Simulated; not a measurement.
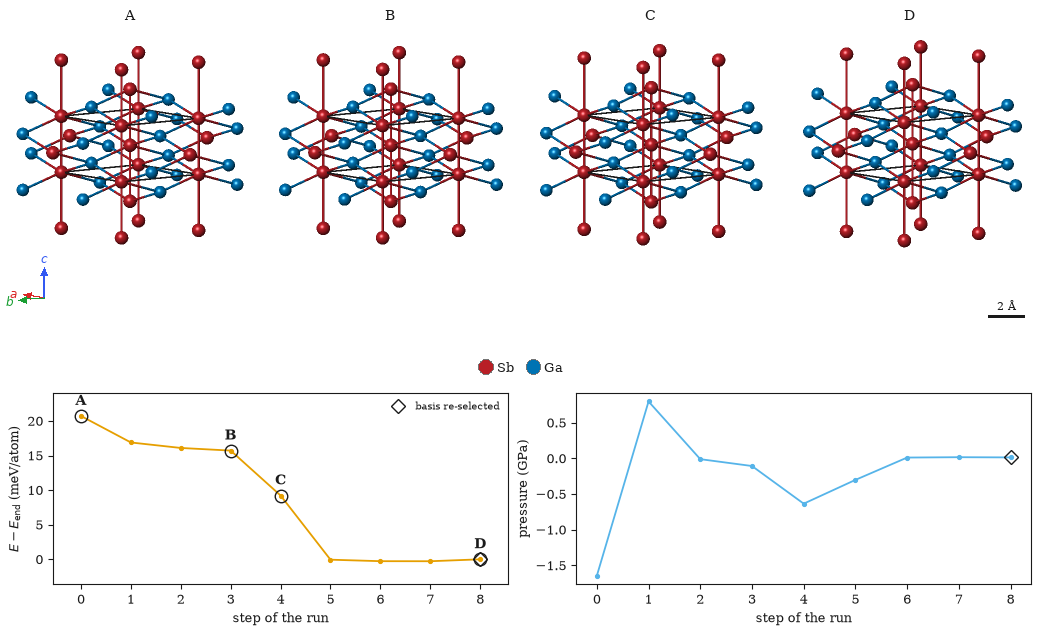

Frames of a relaxation of crystalline GaSb (set up in I-4m2), marked on the history of the run. Style: ball-and-stick. Shown: the conventional cell (2 times the calculation's cell), from a free direction. Lengths and directions refer to the drawn axes.

The run lets cell and atoms move.

Level of theory: Kohn-Sham DFT of a periodic cell, HSE06, built-in PAW.

Input
```yaml
crystal:
  lattice:
    - [-2.753434, 2.753434, 1.590707]
    - [2.753434, -2.753434, 1.590707]
    - [2.753434, 2.753434, -1.590707]
  atoms:
    - { symbol: Sb, position: [0.0, 0.0, 0.0] }
    - { symbol: Ga, position: [0.75, 0.25, 0.5] }
hamiltonian:
  xc: hse06
  pseudopotentials: { kind: paw }
kpoints:
  mp_grid: { grid: [5, 5, 5] }
scf:
  occupations: { method: fermi_dirac, width: 0.05 }
output:
  forces: true
  stress: true
  eigenvalues: true
  write_density: true
  write_potential: true
  elf: true
  volumetric_format: npy
relax:
  f_tol: 0.01
  max_steps: 40
  cell: { stress_tol: 0.05 }
```

Q: Describe the path.

A: After 7 accepted moves (8 points after the start) the energy has fallen by 20.7 meV per atom. All forces vanish by symmetry, so only the cell relaxes. Pressure: −1.64 GPa at the start and 0.01 GPa at the end. The SCF was repeated once at an unchanged geometry on a basis and grid sized afresh for the cell, which shifted the energy by 0.3 meV per atom at most. The atoms keep their places relative to the cell (all moves are under 0.005 Å). The volume changes by −2.3 %, with a = b 5.507 → 5.301 Å (−3.7 %), c 3.181 → 3.353 Å (+5.4 %). Near-neighbour distances that change, for instance: Sb–Sb 3.181 → 3.353 Å, Ga–Sb 2.866 → 2.780 Å. Among the angles between lasting bonds that change: Ga–Sb–Ga 147.8° → 144.9°, Sb–Ga–Sb 147.8° → 144.9°. The space group stays I-4m2 (No. 119). Energy changes below include the shifts from bases selected anew. From step 0 to 3: volume −2.7 %, energy −5.0 meV per atom. From step 3 to 4: volume +0.4 %, energy −6.5 meV per atom. From step 4 to 8: energy −9.2 meV per atom.

```
step  E − E(0), meV/atom  pressure, GPa  volume, Å³/atom                      note
   0                0.00          -1.64           24.120                          
   1               -3.83           0.80           23.115                          
   2               -4.62          -0.01           23.428                          
   3               -5.00          -0.11           23.476                          
   4              -11.50          -0.63           23.575                          
   5              -20.78          -0.30           23.654                          
   6              -20.99           0.01           23.553                          
   7              -21.00           0.02           23.559                          
   8              -20.72           0.01           23.559  same geometry, new basis
```

Timing: the HSE06 cell relaxation behind this (2 atoms in its input) took 90 s on one NVIDIA H100 GPU, with 2 threads of AMD EPYC 7R13 (Zen 3). The host was shared with other jobs. The program was a development build.
